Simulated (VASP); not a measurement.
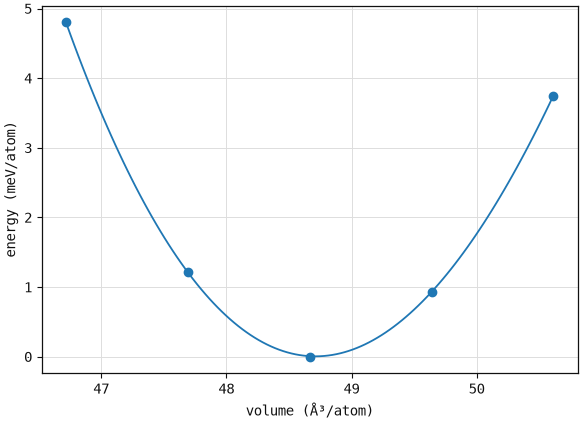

The picture above shows the energy against volume.

Computed with VASP 6.6.1: plane-wave DFT, no spin polarisation; energies at scaled volumes of the given cell, shape and fractions fixed, counted from the fit's minimum, third-order Birch-Murnaghan fit. Level: r2SCAN.

For which of these solids was it computed?
A. Pd, Im-3m (No. 229)
B. Al₂Au, Fm-3m (No. 225)
C. CsSnI₃, Pm-3m (No. 221)

C, CsSnI₃: energy from 0.00 meV/atom to 4.80 meV/atom, V0 48.71 Å³/atom, B0 17.4 GPa. The others give: Pd, energy from 0.00 meV/atom to 14.95 meV/atom, V0 15.1 Å³/atom, B0 181 GPa; Al₂Au, energy from 0.00 meV/atom to 11.69 meV/atom, V0 18.02 Å³/atom, B0 119 GPa.

For Al₂Au, limits of the calculation: spin-orbit coupling left out, heavy elements.

Cost: 18 timed runs behind this (r2SCAN equation of state) needed 27 s to 7.7 min of wall time each (median 58 s), on 1 to 2 MPI ranks of various AMD EPYC and Intel Xeon processors. The hosts were shared, so the times are rough.
